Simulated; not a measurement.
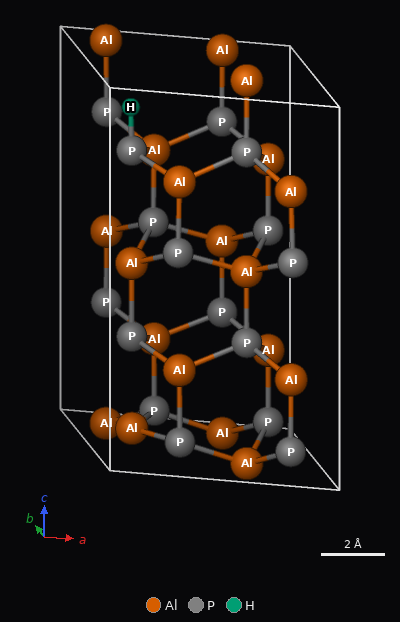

Fig. 1: The input geometry (ball-and-stick view of the cell of the calculation, seen slightly off an axis). Near neighbours in the crystal (not all of them lie inside the picture): Al has 4 P at 2.34 to 2.43 Å; Al has 1 H at 2.04 Å and 3 P at 2.31 Å; P has 4 Al at 2.31 to 2.43 Å; P has 3 Al at 2.37 Å and 1 H at 1.44 Å; H has 1 Al at 2.04 Å and 1 P at 1.44 Å.

# Al$_{16}$P$_{16}$H (charge +1): nudged elastic band (part 1 of 3)

The run: nudged elastic band of Al$_{16}$P$_{16}$H (defect cell, 33 atoms in the cell, total charge +1). Method and program: DFT PBEsol, scalar-relativistic, plane waves, PAW, no spin polarisation.

The structure derives from a Materials Project entry. It belongs to a series of runs on one base structure; here: climbing-image band for the jump of H by 3.84 A.

## The program's output
```
Warning: neb: disabling space-group detection — the band's intermediate images generally break the endpoint symmetry, so no spatial operation reduces the k-mesh or symmetrises the density, except that a semilocal band can use its path's symmetry ahead of convergence; time reversal is kept, so that k and −k are solved as one point where they differ and the mesh holds both, and exact exchange and, on two spinor components, a DFT+U term hold to it where the run has them: on two components no moment then forms, and a state that bears one, which a typed moment (crystal.atoms[].spin; refused beside efield: under a hybrid functional) reaches, can lie lower, under hf by electronvolts; crystal.symmetry.detect: false (a key that needs symmetry detection or time reversal refuses this as the deck is read) with time_reversal: false beside it drops time reversal too
Engine: dft, aarch64-unknown-linux-gnu
Pseudopotentials: kind: paw
Pseudopotential: Al, paw, valence charge 3, recommended cutoff 420 eV (normal), Al.paw
Pseudopotential: P, paw, valence charge 5, recommended cutoff 420 eV (normal), P.paw
Pseudopotential: H, paw, valence charge 1, recommended cutoff 420 eV (normal), H.paw
Functional definition: PBEsol
  exchange = pbesol_x
  correlation = pbesol_c
parallel-image band execution: 3 concurrent image workers
NEB image 0
Crystal: 33 atoms, lattice volume = 654.996 Å³
Basis set: ecut = 420 eV, 12793 PW (Γ), exchange–correlation on 108×108×180 points (8 copies of the dense FFT grid, shifted against one another)
Bands: 97, of which v1, the nominal top of the filled ones, is band 64 counted from 1 (63 counted from 0)
Symmetry: 1 space group operations
k-points: 8
Non-local potential: Al, projectors of the file, l = 0: 2, l = 1: 2, l = 2: 1
Non-local potential: P, projectors of the file, l = 0: 2, l = 1: 2, l = 2: 2
Non-local potential: H, projectors of the file, l = 0: 2, l = 1: 1
PAW form: soft (Blöchl's): semilocal exchange-correlation on the pseudo side does not see the compensation charge
PAW frozen core: Al, regenerated for the run's functional, and the local potential with it (the file was generated under x = pbe(κ = 0.804, μ = 0.2195149727645171), c = pbe(β = 0.06672455060314922))
PAW frozen core: P, regenerated for the run's functional, and the local potential with it (the file was generated under x = pbe(κ = 0.804, μ = 0.2195149727645171), c = pbe(β = 0.06672455060314922))
PAW one-centre angular grid: Al, 110 points (default); XC on 64 Gauss nodes
PAW one-centre angular grid: P, 110 points (default); XC on 64 Gauss nodes
PAW one-centre angular grid: H, 110 points (default); XC on 64 Gauss nodes
Initial density: superposition of atomic densities (neutral atoms scaled as one to the charged cell's electrons: chi_scale 0, normalization atom), corrected by the library's trained network
Initial wavefunctions: pseudopotential atomic-orbital guess
Functional: x = pbesol(κ = 0.804, μ = 0.12345679012345678), c = pbesol(β = 0.046)
SCF iter   1: F=—  HF=-20271.238779 eV  |F-HF|=—  |Δ(HF+E_count)|=         —  Δρ=1.66e-3  dr2=2.78e-2  ethr=1.77e-3  ⟨swp⟩=9.6  Hψ=4628  notcnv=0  defer=52
preconditioner: auto → Resta (q_TF=auto, 2.078 Å⁻¹)  ε∞=4.8  [insulator: Δε(μ)=1.521 eV  Ē_g=8.454 eV  σ=0.020 eV  W_gap=1.00  n_scr=98 (ndim 8)  ℏωp=16.4 eV  f_vac=0.000  D(μ)=0.00/eV (n_scr^D=0)  ε∞_Penn≈4.8]
SCF iter   2: F=—  HF=-20271.237551 eV  |F-HF|=—  |Δ(HF+E_count)|=   1.23e-3  Δρ=9.58e-4  dr2=7.30e-3  ethr=2.17e-5  ⟨swp⟩=2.9  Hψ=1297  notcnv=0  defer=222
SCF iter   3: F=—  HF=-20271.237306 eV  |F-HF|=—  |Δ(HF+E_count)|=   2.44e-4  Δρ=1.72e-4  dr2=6.27e-4  ethr=5.70e-6  ⟨swp⟩=2.1  Hψ=1077  notcnv=0  defer=222
SCF iter   4: F=—  HF=-20271.237269 eV  |F-HF|=—  |Δ(HF+E_count)|=   3.73e-5  Δρ=6.53e-5  dr2=4.28e-5  ethr=4.90e-7  ⟨swp⟩=2.0  Hψ=857  notcnv=0  defer=222
SCF iter   5: F=—  HF=-20271.237004 eV  |F-HF|=—  |Δ(HF+E_count)|=   2.65e-4  Δρ=1.80e-5  dr2=5.92e-6  ethr=3.34e-8  ⟨swp⟩=2.1  Hψ=1002  notcnv=0  defer=222
SCF iter   6: F=—  HF=-20271.237005 eV  |F-HF|=—  |Δ(HF+E_count)|=   1.16e-6  Δρ=5.34e-6  dr2=5.16e-7  ethr=4.63e-9  ⟨swp⟩=2.4  Hψ=969  notcnv=0  defer=222
SCF iter   7: F=-20271.237005 eV  HF=-20271.237005 eV  |F-HF|=7.87e-9  |Δ(HF+E_count)|=   1.34e-7  Δρ=1.55e-6  dr2=4.35e-8  ethr=7.81e-11  ⟨swp⟩=5.0  Hψ=2572  notcnv=0
SCF 1 converged in 7 iterations: F = -20271.237005 eV  dr2 = 4.35e-8
  greatest PAW one-centre occupation: 0.782 electrons in one spin orbital (limit 2), on the P atom at site 17 (counted from 0), in its partial waves of l = 0
NSCF: frozen V_eff on 8 k-points
NEB image 4
SCF iter   1: F=—  HF=-20271.238990 eV  |F-HF|=—  |Δ(HF+E_count)|=         —  Δρ=1.66e-3  dr2=2.78e-2  ethr=1.77e-3  ⟨swp⟩=9.6  Hψ=4621  notcnv=0  defer=55
SCF iter   2: F=—  HF=-20271.237545 eV  |F-HF|=—  |Δ(HF+E_count)|=   1.44e-3  Δρ=9.59e-4  dr2=7.28e-3  ethr=2.18e-5  ⟨swp⟩=2.9  Hψ=1299  notcnv=0  defer=222
SCF iter   3: F=—  HF=-20271.237312 eV  |F-HF|=—  |Δ(HF+E_count)|=   2.32e-4  Δρ=1.73e-4  dr2=6.47e-4  ethr=5.69e-6  ⟨swp⟩=2.1  Hψ=1069  notcnv=0  defer=222
SCF iter   4: F=—  HF=-20271.237263 eV  |F-HF|=—  |Δ(HF+E_count)|=   4.92e-5  Δρ=6.58e-5  dr2=4.39e-5  ethr=5.06e-7  ⟨swp⟩=2.0  Hψ=856  notcnv=0  defer=222
SCF iter   5: F=—  HF=-20271.237004 eV  |F-HF|=—  |Δ(HF+E_count)|=   2.59e-4  Δρ=1.81e-5  dr2=5.99e-6  ethr=3.43e-8  ⟨swp⟩=2.1  Hψ=1000  notcnv=0  defer=222
SCF iter   6: F=—  HF=-20271.237005 eV  |F-HF|=—  |Δ(HF+E_count)|=   1.16e-6  Δρ=5.36e-6  dr2=5.17e-7  ethr=4.68e-9  ⟨swp⟩=2.4  Hψ=969  notcnv=0  defer=222
SCF iter   7: F=-20271.237005 eV  HF=-20271.237005 eV  |F-HF|=8.25e-9  |Δ(HF+E_count)|=   1.35e-7  Δρ=1.56e-6  dr2=4.39e-8  ethr=7.81e-11  ⟨swp⟩=5.0  Hψ=2574  notcnv=0
SCF 2 converged in 7 iterations: F = -20271.237005 eV  dr2 = 4.39e-8
[... from here on the iterations of each SCF are left out, up to the last one ...]
NSCF: frozen V_eff on 8 k-points
NEB end point (image 0): max|allowed force component| = 1.691e-2 eV/Å (the criterion of neb.relax_end_points is 1.000e-2)
NEB end point (image 4): max|allowed force component| = 1.691e-2 eV/Å (the criterion of neb.relax_end_points is 1.000e-2)
NEB image 1
preconditioner: auto → Resta (q_TF=auto, 2.078 Å⁻¹)  ε∞=4.8  [insulator: Δε(μ)=1.565 eV  Ē_g=8.417 eV  σ=0.020 eV  W_gap=1.00  n_scr=98 (ndim 8)  ℏωp=16.4 eV  f_vac=0.000  D(μ)=0.00/eV (n_scr^D=0)  ε∞_Penn≈4.8]
SCF 3 converged in 8 iterations: F = -20270.504173 eV  dr2 = 1.04e-8
NEB image 2
preconditioner: auto → Resta (q_TF=auto, 2.078 Å⁻¹)  ε∞=4.8  [insulator: Δε(μ)=0.888 eV  Ē_g=8.370 eV  σ=0.020 eV  W_gap=1.00  n_scr=98 (ndim 8)  ℏωp=16.4 eV  f_vac=0.000  D(μ)=0.00/eV (n_scr^D=0)  ε∞_Penn≈4.8]
SCF 4 converged in 8 iterations: F = -20269.071491 eV  dr2 = 4.02e-8
NEB image 3
preconditioner: auto → Resta (q_TF=auto, 2.078 Å⁻¹)  ε∞=4.8  [insulator: Δε(μ)=1.570 eV  Ē_g=8.419 eV  σ=0.020 eV  W_gap=1.00  n_scr=98 (ndim 8)  ℏωp=16.4 eV  f_vac=0.000  D(μ)=0.00/eV (n_scr^D=0)  ε∞_Penn≈4.8]
SCF 5 converged in 8 iterations: F = -20270.529903 eV  dr2 = 1.06e-8
NEB iter   1: max|band force component| = 1.677e0 eV/Å  barrier→ = 2.1655 eV  barrier← = 2.1655 eV  Δτ_max = 0.2000 Å  (38 SCF iters)
NEB image 1
Initial density: handed on by an earlier stage of this run
Initial wavefunctions: those handed on with the density
preconditioner: auto → Resta (q_TF=auto, 2.078 Å⁻¹)  ε∞=4.8  [insulator: Δε(μ)=1.585 eV  Ē_g=8.431 eV  σ=0.020 eV  W_gap=1.00  n_scr=98 (ndim 8)  ℏωp=16.4 eV  f_vac=0.000  D(μ)=0.00/eV (n_scr^D=0)  ε∞_Penn≈4.8]
SCF 6 converged in 8 iterations: F = -20271.042917 eV  dr2 = 2.61e-8
NEB image 2
preconditioner: auto → Resta (q_TF=auto, 2.078 Å⁻¹)  ε∞=4.8  [insulator: Δε(μ)=0.380 eV  Ē_g=8.380 eV  σ=0.020 eV  W_gap=1.00  n_scr=98 (ndim 8)  ℏωp=16.4 eV  f_vac=0.000  D(μ)=0.00/eV (n_scr^D=0)  ε∞_Penn≈4.8]
SCF 7 converged in 8 iterations: F = -20270.064827 eV  dr2 = 6.23e-8
NEB image 3
preconditioner: auto → Resta (q_TF=auto, 2.078 Å⁻¹)  ε∞=4.8  [insulator: Δε(μ)=1.592 eV  Ē_g=8.432 eV  σ=0.020 eV  W_gap=1.00  n_scr=98 (ndim 8)  ℏωp=16.4 eV  f_vac=0.000  D(μ)=0.00/eV (n_scr^D=0)  ε∞_Penn≈4.8]
SCF 8 converged in 8 iterations: F = -20271.052396 eV  dr2 = 2.50e-8
NEB iter   2: max|band force component| = 7.911e-1 eV/Å  barrier→ = 1.1722 eV  barrier← = 1.1722 eV  Δτ_max = 0.2000 Å  (24 SCF iters)
[... from here on the SCF iterations and repeated set-up lines of each step are left out, up to the last step ...]
NEB image 1
SCF 9 converged in 7 iterations: F = -20271.086193 eV  dr2 = 6.34e-8
NEB image 2
SCF 10 converged in 8 iterations: F = -20270.252440 eV  dr2 = 2.63e-8
NEB image 3
SCF 11 converged in 7 iterations: F = -20271.096042 eV  dr2 = 5.40e-8
NEB iter   3: max|band force component| = 1.138e0 eV/Å  barrier→ = 0.9846 eV  barrier← = 0.9846 eV  Δτ_max = 0.0985 Å  (22 SCF iters)
NEB image 1
SCF 12 converged in 6 iterations: F = -20271.117624 eV  dr2 = 6.95e-8
NEB image 2
SCF 13 converged in 7 iterations: F = -20270.483253 eV  dr2 = 2.96e-8
NEB image 3
SCF 14 converged in 6 iterations: F = -20271.124902 eV  dr2 = 6.43e-8
NEB iter   4: max|band force component| = 6.509e-1 eV/Å  barrier→ = 0.7538 eV  barrier← = 0.7538 eV  Δτ_max = 0.2000 Å  (19 SCF iters)
NEB image 1
SCF 15 converged in 6 iterations: F = -20271.107260 eV  dr2 = 2.50e-8
NEB image 2
SCF 16 converged in 7 iterations: F = -20270.600954 eV  dr2 = 9.10e-9
NEB image 3
SCF 17 converged in 6 iterations: F = -20271.115336 eV  dr2 = 2.10e-8
NEB iter   5: max|band force component| = 3.329e-1 eV/Å  barrier→ = 0.6361 eV  barrier← = 0.6361 eV  CI = image 2  Δτ_max = 0.1981 Å  (19 SCF iters)
NEB image 1
SCF 18 converged in 6 iterations: F = -20271.103743 eV  dr2 = 2.63e-8
NEB image 2
SCF 19 converged in 7 iterations: F = -20270.657851 eV  dr2 = 5.70e-9
NEB image 3
SCF 20 converged in 6 iterations: F = -20271.101905 eV  dr2 = 5.17e-8
NEB iter   6: max|band force component| = 2.253e-1 eV/Å  barrier→ = 0.5792 eV  barrier← = 0.5792 eV  CI = image 2  Δτ_max = 0.1875 Å  (19 SCF iters)
NEB image 1
SCF 21 converged in 6 iterations: F = -20271.085467 eV  dr2 = 3.58e-8
NEB image 2
SCF 22 converged in 6 iterations: F = -20270.698204 eV  dr2 = 8.52e-8
NEB image 3
SCF 23 converged in 6 iterations: F = -20271.085394 eV  dr2 = 4.49e-8
NEB iter   7: max|band force component| = 1.916e-1 eV/Å  barrier→ = 0.5388 eV  barrier← = 0.5388 eV  CI = image 2  Δτ_max = 0.0680 Å  (18 SCF iters)
NEB image 1
SCF 24 converged in 5 iterations: F = -20271.080351 eV  dr2 = 8.64e-8
NEB image 2
SCF 25 converged in 6 iterations: F = -20270.698753 eV  dr2 = 3.00e-8
NEB image 3
SCF 26 converged in 5 iterations: F = -20271.087540 eV  dr2 = 3.78e-8
NEB iter   8: max|band force component| = 1.771e-1 eV/Å  barrier→ = 0.5383 eV  barrier← = 0.5383 eV  CI = image 2  Δτ_max = 0.0298 Å  (16 SCF iters)
NEB image 1
SCF 27 converged in 5 iterations: F = -20271.077862 eV  dr2 = 2.11e-8
NEB image 2
SCF 28 converged in 5 iterations: F = -20270.703824 eV  dr2 = 8.88e-8
NEB image 3
SCF 29 converged in 5 iterations: F = -20271.083891 eV  dr2 = 1.26e-8
NEB iter   9: max|band force component| = 6.667e-2 eV/Å  barrier→ = 0.5332 eV  barrier← = 0.5332 eV  CI = image 2  Δτ_max = 0.0136 Å  (15 SCF iters)
NEB image 1
SCF 30 converged in 4 iterations: F = -20271.077977 eV  dr2 = 1.07e-8
NEB image 2
preconditioner: auto → Resta (q_TF=auto, 2.078 Å⁻¹)  ε∞=4.8  [insulator: Δε(μ)=0.647 eV  Ē_g=8.405 eV  σ=0.020 eV  W_gap=1.00  n_scr=98 (ndim 8)  ℏωp=16.4 eV  f_vac=0.000  D(μ)=0.00/eV (n_scr^D=0)  ε∞_Penn≈4.8]
SCF 31 converged in 5 iterations: F = -20270.704294 eV  dr2 = 8.07e-9
NEB image 3
iter 1 solved again at ethr=1.45e-7 eV; its pass at ethr=3.10e-3 eV (dr2=1.86e-4 eV) is discarded
SCF iter   1: F=—  HF=-20271.082367 eV  |F-HF|=—  |Δ(HF+E_count)|=         —  Δρ=1.59e-4  dr2=1.98e-4  ethr=1.45e-7  ⟨swp⟩=3.2  Hψ=3141  notcnv=0
preconditioner: auto → Resta (q_TF=auto, 2.078 Å⁻¹)  ε∞=4.8  [insulator: Δε(μ)=1.576 eV  Ē_g=8.432 eV  σ=0.020 eV  W_gap=1.00  n_scr=98 (ndim 8)  ℏωp=16.4 eV  f_vac=0.000  D(μ)=0.00/eV (n_scr^D=0)  ε∞_Penn≈4.8]
SCF iter   2: F=—  HF=-20271.082334 eV  |F-HF|=—  |Δ(HF+E_count)|=   3.37e-5  Δρ=8.04e-5  dr2=3.78e-5  ethr=1.45e-7  ⟨swp⟩=1.5  Hψ=839  notcnv=0
SCF iter   3: F=—  HF=-20271.082076 eV  |F-HF|=—  |Δ(HF+E_count)|=   2.58e-4  Δρ=1.38e-5  dr2=1.24e-6  ethr=2.95e-8  ⟨swp⟩=2.0  Hψ=1434  notcnv=0
SCF iter   4: F=-20271.082075 eV  HF=-20271.082075 eV  |F-HF|=3.25e-8  |Δ(HF+E_count)|=   1.39e-7  Δρ=2.62e-6  dr2=9.31e-8  ethr=7.81e-11  ⟨swp⟩=6.0  Hψ=2691  notcnv=0
SCF 32 converged in 4 iterations: F = -20271.082075 eV  dr2 = 9.31e-8
NEB image 1
NSCF: frozen V_eff on 8 k-points
NEB image 3
NSCF: frozen V_eff on 8 k-points
NEB image 2
NSCF: frozen V_eff on 8 k-points
the band table was solved once a step of the walk had ended and its energy, with any forces and stress, was formed, with the checks that follow a solve (4084 applications of the Hamiltonian). They found nothing against the state; the energy, forces and stress were not computed again (output.eigenvalues in the input reference)
NEB iter  10: max|band force component| = 2.840e-2 eV/Å  barrier→ = 0.5327 eV  barrier← = 0.5327 eV  CI = image 2  Δτ_max = 0.0000 Å  (13 SCF iters)
```

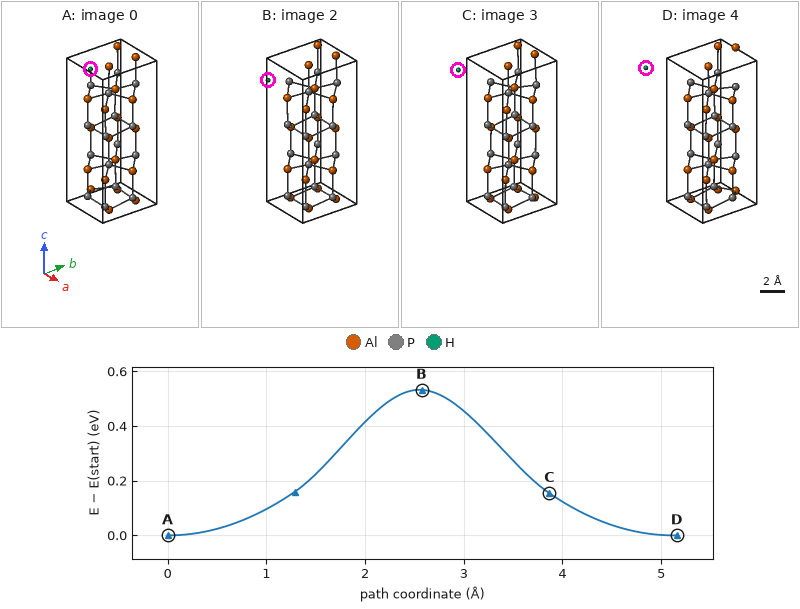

Fig. 2: Images of the last band (counted from 0; ball-and-stick, simulation cell, seen slightly off an axis), with the moving atom and its periodic copies ringed, above the energy along the path; the line is a cubic interpolation that uses the forces. The highest image is number 2, 0.533 eV above the start and 0.533 eV above the end (the climbing image); start and end have the same energy. The path is 5.16 Å long, and H33 moves most (3.84 Å). The band converged in 10 iterations.

```
SCF converged after 5 iterations
Free energy (F): -20270.704294 eV
Harris-Foulkes:  -20270.704294 eV  (|F-HF|=3.75e-10)
Internal energy: -20270.704294 eV  (E = F + TS)
E sigma→0 (E₀):  -20270.704294 eV
Fermi energy:    5.429059 eV
--- Per-component energies (eV) ---
  E_band       = 61.940764
  E_kinetic    = 1501.690381
  E_local      = -1342.746240  (includes V_loc(G=0)·N_el)
  E_nonlocal   = 715.856238
  E_hartree    = 404.949608
  E_xc         = -1608.582447
  E_vxc        = -1440.276462  (∫ρ·V_xc dr)
  E_paw        = -16144.487884  (= ΣΔE_a)
  E_vpaw       = -182.481473  (= ΣTr[D̂ρ^β])
  E_aug_tail   = -0.000924  (compensation charges beyond the density's cutoff)
  E_ewald      = -3798.426786
  E_core_change = 1.043762  (= ΣΔE_core)
  E_smearing   = -0.000000  (= −TS)
  E_closure    = 0.000000  (closes the sum)
  E_deformation_potential = 12.084615  (in the stress; not in F)
  Σ components = -20270.704294   (vs F -20270.704294, Δ=0.00e0)
```

A run of the PBEsol path search behind this (33 atoms in its input) needed 5.5 min on 4 threads of Arm Neoverse V1, with a peak memory of 2.9 GiB. Launch command: `dft run input.yaml --threads 4 --pin off --max-ram 8192MiB --backend cpu --events-out ev --progress --plain --runs-dir out`. The host was shared, so the time is rough. The program was a development build.
